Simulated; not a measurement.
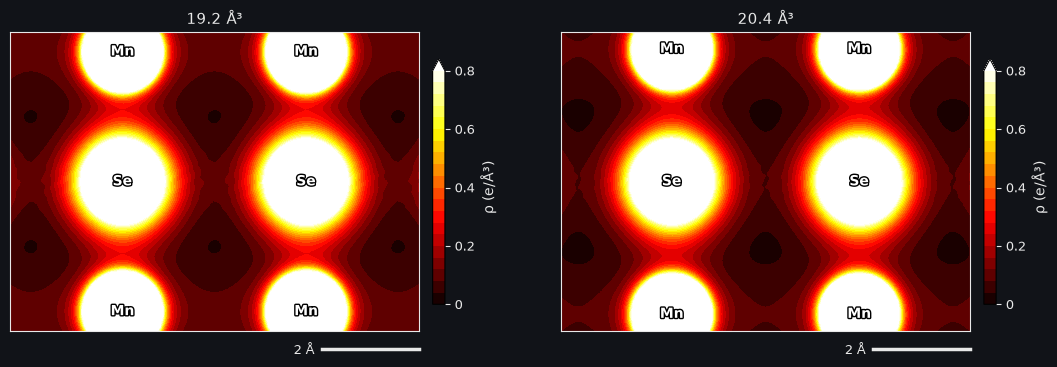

MnSe. The valence pseudo-density of cells scaled evenly to different volumes (given per atom above each panel), on the (11̄0) plane of each (indices in the axes of the cell below), at one length scale and on one colour scale.

Spin-polarised.

Level of theory: DFT r2SCAN, scalar-relativistic, plane waves, PAW.

The largest cell:

```
CELL_PARAMETERS angstrom
0.00000 2.73482 2.73482
2.73482 0.00000 2.73482
2.73482 2.73482 0.00000
ATOMIC_POSITIONS crystal
Mn 0.00000 0.00000 0.00000
Se 0.50000 0.50000 0.50000
```

| volume (Å³/atom) | Mn–Se contact in the plane (Å) | ρ at its midpoint (e/Å³) | pressure (GPa) | largest moment (μB) | 
| --- | --- | --- | --- | --- |
| 19.23 | 2.679 | 0.311 | 4.6 | 4.46 | 
| 19.84 | 2.707 | ? | ? | ? | 
| 20.45 | 2.735 | 0.285 | 0.0 | 4.53 | 

**What values belong in the row with question marks?**

Over the known rows ln ρ falls by 1.56 per Å of Mn–Se distance (the line through the two), which gives 0.298 e/Å³ at 2.707 Å; the calculation gives 0.298 e/Å³. For the pressure, a straight line in volume between the neighbouring rows gives 2.3 GPa; the calculation gives 2.2. For the largest moment, a straight line in volume between the neighbouring rows gives 4.50 μB; the calculation gives 4.50.

Wall-clock times with 2 atoms in the input: r2SCAN single point (2 runs), 44 s each; r2SCAN cell relaxation, 2 min. They ran on one thread of Arm Neoverse V2. Launch command: `dft run input.yaml --threads 1 --pin off --max-ram 2560MiB --backend cpu --events-out ev --progress --plain --runs-dir out`. This isn't a like-for-like benchmark. The hosts were shared, so the times are rough. The program was a development build.
